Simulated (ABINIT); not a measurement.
# LaGe3Rh: positron calculation (part 1 of 2)

LaGe3Rh (I4mm, 5 atoms in the cell), computed with Kohn-Sham DFT of a periodic cell, LDA, JTH PAW LDA v2.0, no spin polarisation (ABINIT 10.8.3).

The structure derives from a Materials Project entry.

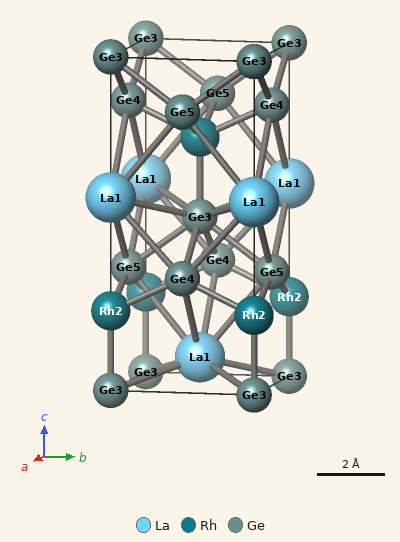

Figure 1. The structure (ball-and-stick view of the cell 2 times as large as that of the calculation, set on its symmetry axes, seen slightly off an axis; atoms are numbered from 1 in the order of the input).

### Input file
```
# Datasets
ndtset 2

# Pseudopotentials
pp_dirpath "./"
pseudos "La.LDA_PW-JTH.xml, Rh.LDA_PW-JTH.xml, Ge.LDA_PW-JTH.xml"

# Structure
acell 5.9440091728 5.9440091728 5.9440091728 Angstrom
rprim
    -0.3728283269     0.3728283269     0.8497047001
     0.3728283269    -0.3728283269     0.8497047001
     0.3728283269     0.3728283269    -0.8497047001
ntypat 3
znucl 57 45 32
natom 5
typat 1 2 3 3 3
xred
   0.5786844200   0.5786844200            0.0
   0.2388792300   0.2388792300            0.0
   0.0003786200   0.0003786200            0.0
   0.8419251500   0.3419251500            1/2
   0.3419251500   0.8419251500            1/2

# Plane-wave basis
ecut 16.0
pawecutdg 32.0

# Exchange and correlation
ixc 7

# SCF cycle
nstep 80

# Output
iomode 3
prteig 0
prtebands 0
prtwf 0

# Dataset 1: electrons
kptopt1 1
ngkpt1 6 6 6
nshiftk1 1
shiftk1 0.0 0.0 0.0
nband1 45
occopt1 3
tsmear1 0.05 eV
tolvrs1 1.0e-10
prtden1 1

# Dataset 2: positron in the electrons' density
positron2 1
ixcpositron2 11
getden2 1
kptopt2 0
nkpt2 1
kpt2 0.0 0.0 0.0
nband2 1
occopt2 2
occ2 1.0
posocc2 1.0
toldfe2 1.0e-7
nline2 10
nnsclo2 2
optforces2 0
optstress2 0
prtden2 0
```

Launch command:
```bash
abinit run.abi > log 2>&1
```

### The program's output
```
.Version 10.8.3 of ABINIT
 DATASET    1 : space group I4 m m (#107); Bravais tI (body-center tetrag.)
================================================================================
 Values of the parameters that define the memory need for DATASET  1.
     intxc =       0    ionmov =       0      iscf =      17    lmnmax =      32
     lnmax =       8     mgfft =      45  mpssoang =       4    mqgrid =    3001
     natom =       5  nloc_mem =       2    nspden =       1   nspinor =       1
    nsppol =       1      nsym =       8    n1xccc =       1    ntypat =       3
    occopt =       3   xclevel =       1
       mpw =        2073          nfft =       91125          nkpt =          30
 PAW method is used; the additional fine FFT grid is defined by:
   mgfftf=        60    nfftf =    216000
================================================================================
================================================================================

 DATASET    2 : space group I4 m m (#107); Bravais tI (body-center tetrag.)
================================================================================
 Values of the parameters that define the memory need for DATASET  2.
     intxc =       0    ionmov =       0      iscf =      17    lmnmax =      32
     lnmax =       8     mgfft =      45  mpssoang =       4    mqgrid =    3001
     natom =       5  nloc_mem =       2    nspden =       1   nspinor =       1
    nsppol =       1      nsym =       8    n1xccc =       1    ntypat =       3
    occopt =       2   xclevel =       1
       mpw =        1017          nfft =       91125          nkpt =           1
 PAW method is used; the additional fine FFT grid is defined by:
   mgfftf=        60    nfftf =    216000
================================================================================
================================================================================

--------------------------------------------------------------------------------
------------- Echo of variables that govern the present computation ------------
--------------------------------------------------------------------------------
 -outvars: echo values of preprocessed input variables --------
            acell      1.1232549426E+01  1.1232549426E+01  1.1232549426E+01 Bohr
              amu      1.38905500E+02  1.02905500E+02  7.26100000E+01
             ecut      1.60000000E+01 Hartree
           getden1          0
           getden2          1
              ixc           7
      ixcpositron1          1
      ixcpositron2         11
           jdtset        1    2
           kptopt1          1
           kptopt2          0
         kptrlatt        6    0    0      0    6    0      0    0    6
          kptrlen1     5.02537513E+01
          kptrlen2     3.00000000E+01
            natom           5
            nband1         45
            nband2          1
           ndtset           2
            ngfft          45      45      45
          ngfftdg          60      60      60
             nkpt1         30
             nkpt2          1
            nline1          4
            nline2         10
           nnsclo1          0
           nnsclo2          2
            nstep          80
             nsym           8
           ntypat           3
           occopt1          3
           occopt2          2
        optforces1          2
        optforces2          0
        optstress1          1
        optstress2          0
        pawecutdg      3.20000000E+01 Hartree
         positron1          0
         positron2          1
           prtden1          1
           prtden2          0
        prtebands           0
           prteig           0
            prtwf           0
            rprim     -3.7282832690E-01  3.7282832690E-01  8.4970470010E-01
                       3.7282832690E-01 -3.7282832690E-01  8.4970470010E-01
                       3.7282832690E-01  3.7282832690E-01 -8.4970470010E-01
           shiftk1     0.00000000E+00  0.00000000E+00  0.00000000E+00
           shiftk2     5.00000000E-01  5.00000000E-01  5.00000000E-01
          spgroup         107
           toldfe1     0.00000000E+00 Hartree
           toldfe2     1.00000000E-07 Hartree
           tolvrs1     1.00000000E-10
           tolvrs2     0.00000000E+00
           tsmear1     1.83746611E-03 Hartree
           tsmear2     1.00000000E-02 Hartree
            typat      1  2  3  3  3
           useylm           1
           xangst     -2.7206011925E-16  2.9898757236E-16  5.8454678617E+00
                       2.3648966809E-17 -1.2533393205E-17  2.4129919755E+00
                      -1.2989206350E-19  1.4751008110E-19  3.8245561230E-03
                       0.0000000000E+00  2.2160949950E+00  3.4538902489E+00
                       2.2160949950E+00  0.0000000000E+00  3.4538902489E+00
            xcart     -5.1411911517E-16  5.6500462681E-16  1.1046333336E+01
                       4.4690070429E-17 -2.3684680585E-17  4.5598939777E+00
                      -2.4546042594E-19  2.7875365408E-19  7.2273636256E-03
                       0.0000000000E+00  4.1878126095E+00  6.5269066394E+00
                       4.1878126095E+00  0.0000000000E+00  6.5269066394E+00
             xred      5.7868442000E-01  5.7868442000E-01  6.0754284377E-18
                       2.3887923000E-01  2.3887923000E-01  2.5079190263E-18
                       3.7862000000E-04  3.7862000000E-04  3.9750140761E-21
                       8.4192515000E-01  3.4192515000E-01  5.0000000000E-01
                       3.4192515000E-01  8.4192515000E-01  5.0000000000E-01
            znucl       57.00000   45.00000   32.00000

================================================================================

 chkinp: Checking input parameters for consistency, jdtset=   1.

 chkinp: Checking input parameters for consistency, jdtset=   2.

================================================================================
== DATASET  1 ==================================================================

--- !DatasetInfo
iteration_state: {dtset: 1, }
dimensions: {natom: 5, nkpt: 30, mband: 45, nsppol: 1, nspinor: 1, nspden: 1, mpw: 2073, }
cutoff_energies: {ecut:  16.0, pawecutdg:  32.0, }
electrons: {nelect:   7.00000000E+01, charge:   0.00000000E+00, occopt:   3.00000000E+00, tsmear:   1.83746611E-03, }
meta: {optdriver: 0, ionmov: 0, optcell: 0, iscf: 17, paral_kgb: 0, }
...

 Exchange-correlation functional for the present dataset will be:
  LDA: Perdew-Wang 92 LSD fit to Ceperley-Alder data - ixc=7
  J.P.Perdew and Y.Wang, PRB 45, 13244 (1992)

 Real(R)+Recip(G) space primitive vectors, cartesian coordinates (Bohr,Bohr^-1):
 R(1)= -4.1878126  4.1878126  9.5443500  G(1)=  0.0000000  0.1193941  0.0523870
 R(2)=  4.1878126 -4.1878126  9.5443500  G(2)=  0.1193941  0.0000000  0.0523870
 R(3)=  4.1878126  4.1878126 -9.5443500  G(3)=  0.1193941  0.1193941  0.0000000
 Unit cell volume ucvol=  6.6954663E+02 bohr^3
 Angles (23,13,12)=  1.36219693E+02  1.36219693E+02  6.36408691E+01 degrees

 Coarse grid specifications (used for wave-functions):

 getcut: wavevector=  0.0000  0.0000  0.0000  ngfft=  45  45  45
         ecut(hartree)=     16.000   => boxcut(ratio)=   2.17560

 Fine grid specifications (used for densities):

 getcut: wavevector=  0.0000  0.0000  0.0000  ngfft=  60  60  60
         ecut(hartree)=     32.000   => boxcut(ratio)=   2.09832

--- Pseudopotential description ------------------------------------------------
- pspini: atom type   1  psp file is ./La.LDA_PW-JTH.xml
 Pseudopotential format is: paw10
 basis_size (lnmax)=  8 (lmn_size= 32), orbitals=   0   0   1   1   2   2   3   3
 Spheres core radius: rc_sph= 2.51647158
 Shapefunction is SIN type: shapef(r)=[sin(pi*r/rshp)/(pi*r/rshp)]**2
 Radius for shape functions =  1.95079210
 Compensation charge density is not taken into account in XC energy/potential

- pspini: atom type   2  psp file is ./Rh.LDA_PW-JTH.xml
 Pseudopotential format is: paw10
 basis_size (lnmax)=  6 (lmn_size= 18), orbitals=   0   0   1   1   2   2
 Spheres core radius: rc_sph= 2.21251062
 Shapefunction is SIN type: shapef(r)=[sin(pi*r/rshp)/(pi*r/rshp)]**2
 Radius for shape functions =  2.00372819
 Compensation charge density is not taken into account in XC energy/potential

- pspini: atom type   3  psp file is ./Ge.LDA_PW-JTH.xml
 Pseudopotential format is: paw10
 basis_size (lnmax)=  6 (lmn_size= 18), orbitals=   0   0   1   1   2   2
 Spheres core radius: rc_sph= 2.30476891
 Shapefunction is SIN type: shapef(r)=[sin(pi*r/rshp)/(pi*r/rshp)]**2
 Radius for shape functions =  1.99988291
 Compensation charge density is not taken into account in XC energy/potential

   1.00577712E+04                                ecore*ucvol(ha*bohr**3)
--------------------------------------------------------------------------------

================================================================================

--- !BeginCycle
iteration_state: {dtset: 1, }
solver: {iscf: 17, nstep: 80, nline: 4, wfoptalg: 10, }
tolerances: {tolvrs: 1.00E-10, }
...

     iter   Etot(hartree)      deltaE(h)  residm     nres2
 ETOT  1  -428.31903085248    -4.283E+02 4.203E+00 1.334E+02
 ETOT  2  -432.53713031358    -4.218E+00 3.662E-01 2.579E+02
 ETOT  3  -431.66278267702     8.743E-01 1.328E-01 5.367E+01
 ETOT  4  -431.56051625047     1.023E-01 2.322E-02 1.609E+01
 ETOT  5  -431.51848785177     4.203E-02 1.700E-02 9.625E+00
 ETOT  6  -431.45861415289     5.987E-02 1.131E-01 2.804E-01
 ETOT  7  -431.46455528371    -5.941E-03 6.266E-02 6.939E-02
 ETOT  8  -431.46478168286    -2.264E-04 4.331E-02 1.024E-02
 ETOT  9  -431.46480281605    -2.113E-05 1.094E-02 6.623E-03
 ETOT 10  -431.46478757956     1.524E-05 1.814E-02 1.268E-03
 ETOT 11  -431.46478659281     9.868E-07 3.146E-03 3.732E-04
 ETOT 12  -431.46478641597     1.768E-07 4.180E-03 2.129E-04
 ETOT 13  -431.46478621704     1.989E-07 1.879E-03 1.952E-05
 ETOT 14  -431.46478623984    -2.280E-08 2.202E-03 9.787E-06
 ETOT 15  -431.46478624715    -7.304E-09 8.700E-04 5.438E-07
 ETOT 16  -431.46478624709     6.207E-11 8.574E-04 6.841E-08
 ETOT 17  -431.46478624848    -1.390E-09 8.221E-04 3.176E-08
 ETOT 18  -431.46478624873    -2.512E-10 8.491E-04 6.058E-09
 ETOT 19  -431.46478624871     1.336E-11 1.125E-03 6.936E-10
 ETOT 20  -431.46478624872    -6.196E-12 9.933E-04 2.076E-10
 ETOT 21  -431.46478624872    -7.958E-13 1.191E-03 1.511E-11

 At SCF step   21       nres2   =  1.51E-11 < tolvrs=  1.00E-10 =>converged.

 Cartesian components of stress tensor (hartree/bohr^3)
  sigma(1 1)=  1.67967959E-04  sigma(3 2)=  0.00000000E+00
  sigma(2 2)=  1.67967959E-04  sigma(3 1)=  0.00000000E+00
  sigma(3 3)=  1.69809564E-04  sigma(2 1)=  0.00000000E+00

--- !ResultsGS
iteration_state: {dtset: 1, }
comment   : Summary of ground state results
lattice_vectors:
- [ -4.1878126,   4.1878126,   9.5443500, ]
- [  4.1878126,  -4.1878126,   9.5443500, ]
- [  4.1878126,   4.1878126,  -9.5443500, ]
lattice_lengths: [  11.23255,   11.23255,   11.23255, ]
lattice_angles: [136.220, 136.220,  63.641, ] # degrees, (23, 13, 12)
lattice_volume:   6.6954663E+02
convergence: {deltae: -7.958E-13, res2:  1.511E-11, residm:  1.191E-03, diffor: null, }
etotal    :  -4.31464786E+02
entropy   :   0.00000000E+00
fermie    :   3.31238986E-01
cartesian_stress_tensor: # hartree/bohr^3
- [  1.67967959E-04,   0.00000000E+00,   0.00000000E+00, ]
- [  0.00000000E+00,   1.67967959E-04,   0.00000000E+00, ]
- [  0.00000000E+00,   0.00000000E+00,   1.69809564E-04, ]
pressure_GPa:  -4.9598E+00
xred      :
- [  5.7868E-01,   5.7868E-01,   6.0754E-18, La]
- [  2.3888E-01,   2.3888E-01,   2.5079E-18, Rh]
- [  3.7862E-04,   3.7862E-04,   3.9750E-21, Ge]
- [  8.4193E-01,   3.4193E-01,   5.0000E-01, Ge]
- [  3.4193E-01,   8.4193E-01,   5.0000E-01, Ge]
cartesian_forces: # hartree/bohr
- [ -1.22950359E-19,  -7.95822723E-20,   1.13316947E-04, ]
- [  6.11157739E-20,  -8.17087986E-19,   2.02743575E-03, ]
- [ -1.04351341E-19,  -1.15193363E-19,   4.24040523E-03, ]
- [ -3.40863171E-19,   8.19756766E-20,  -3.19057896E-03, ]
- [  5.07049097E-19,   9.29887945E-19,  -3.19057896E-03, ]
force_length_stats: {min:   1.13316947E-04, max:   4.24040523E-03, mean:   2.55246317E-03, }
...

 Integrated electronic density in atomic spheres:
 ------------------------------------------------
 Atom  Sphere_radius  Integrated_density
    1        2.51647          7.90207038
    2        2.21251         15.00175080
    3        2.30477         12.38529620
    4        2.30477         12.37238005
    5        2.30477         12.37238005

================================================================================

 ----iterations are completed or convergence reached----

 Mean square residual over all n,k,spin=   21.593E-07; max=  11.912E-04
 reduced coordinates (array xred) for    5 atoms
       0.578684420000      0.578684420000      0.000000000000
       0.238879230000      0.238879230000      0.000000000000
       0.000378620000      0.000378620000      0.000000000000
       0.841925150000      0.341925150000      0.500000000000
       0.341925150000      0.841925150000      0.500000000000
 rms dE/dt=  2.7815E-02; max dE/dt=  4.0510E-02; dE/dt below (all hartree)
    1      -0.001119845654     -0.001119845654      0.001119845654
    2      -0.019388865564     -0.019388865564      0.019388865564
    3      -0.040510220875     -0.040510220875      0.040510220875
    4       0.030413693426      0.030413693426     -0.030413693426
    5       0.030413693426      0.030413693426     -0.030413693426

 cartesian coordinates (angstrom) at end:
    1     -0.00000000000000     0.00000000000000     5.84546786170123
    2      0.00000000000000    -0.00000000000000     2.41299197547592
    3     -0.00000000000000     0.00000000000000     0.00382455612300
    4      0.00000000000000     2.21609499497328     3.45389024890695
    5      2.21609499497328     0.00000000000000     3.45389024890694
```

Timing: the ABINIT run behind this (5 atoms in its input) took 5.6 min (wall time) on one thread of Arm Neoverse V1. The host was shared, so the time is rough.
